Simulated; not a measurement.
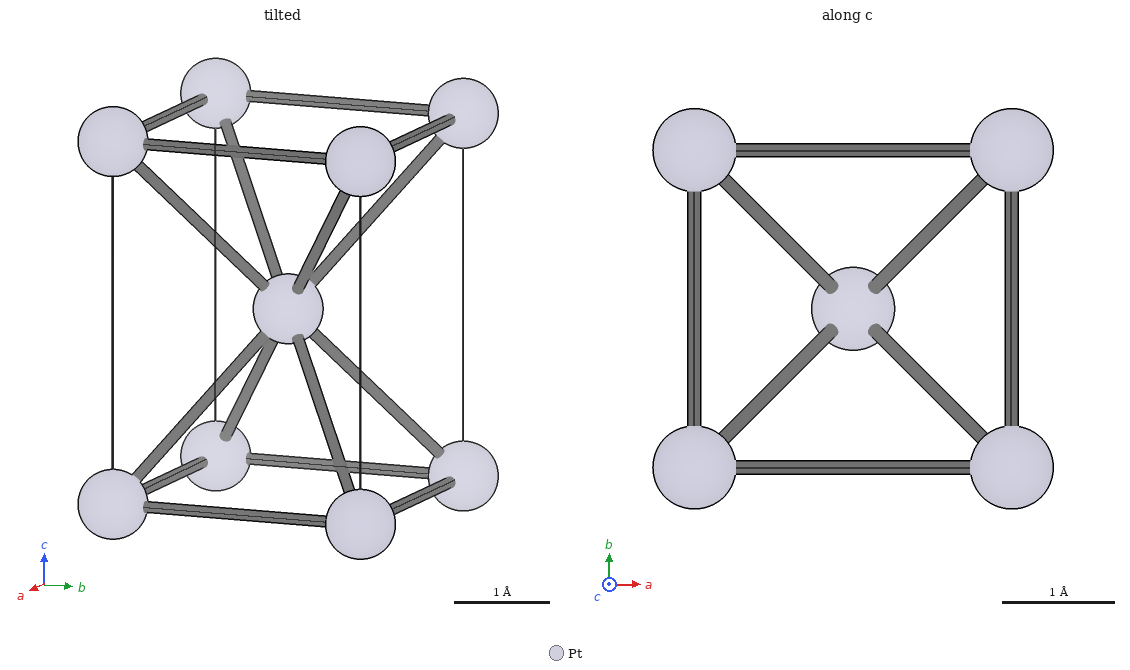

Crystal structure, ball-and-stick style, seen slightly off an axis and along the c axis. Thin lines show the conventional unit cell, with boundary atoms drawn in all their periodic places.

Pt, space group I4/mmm (No. 139), a = 2.838 Å, b = 2.838 Å, c = 3.916 Å, α = 90.00°, β = 90.00°, γ = 90.00°. The cell started as a measured structure from the Crystallography Open Database. The cell was then strained or its atoms displaced on purpose. The program was used for an electronic-structure calculation on it.

This one geometry was computed with an electronic-structure code (DFT, plane waves, PAW) at three levels of theory: r2SCAN, PBEsol and PBE.

### Which level gives the highest pressure at this volume, and what does that say about its equilibrium volume?

Highest: PBE (-1.8 GPa), which points to the largest equilibrium volume. Lowest, with the smallest volume: PBEsol (-11.9 GPa). Levels within 0.5 GPa of each other can't be told apart.

### How does the band gap change with the level of theory?

All levels give a metal.

### Collect the results in a table.

| level | cutoff (eV) | k-mesh of the run's cell | gap (eV) | pressure (GPa) |
| --- | --- | --- | --- | --- |
| r2SCAN | 500 | 20×20×20 | metal | -7.5 |
| PBEsol | 420 | 20×20×20 | metal | -11.9 |
| PBE | 420 | 20×20×20 | metal | -1.8 |

Gaps are taken on the k-mesh or band path of each run.

Wall times: PBE single point, 12 s; PBEsol single point, 14 s; r2SCAN single point, 38 s. They ran on one thread of Intel Xeon at 2.5 GHz (Skylake/Cascade Lake). Launch command: `dft run input.yaml --threads 1 --pin off --max-ram 2560MiB --backend cpu --events-out ev --progress --plain --runs-dir out`. The times give a sense of scale, and aren't a controlled comparison. The hosts were shared, so the times are rough. The program was a development build.
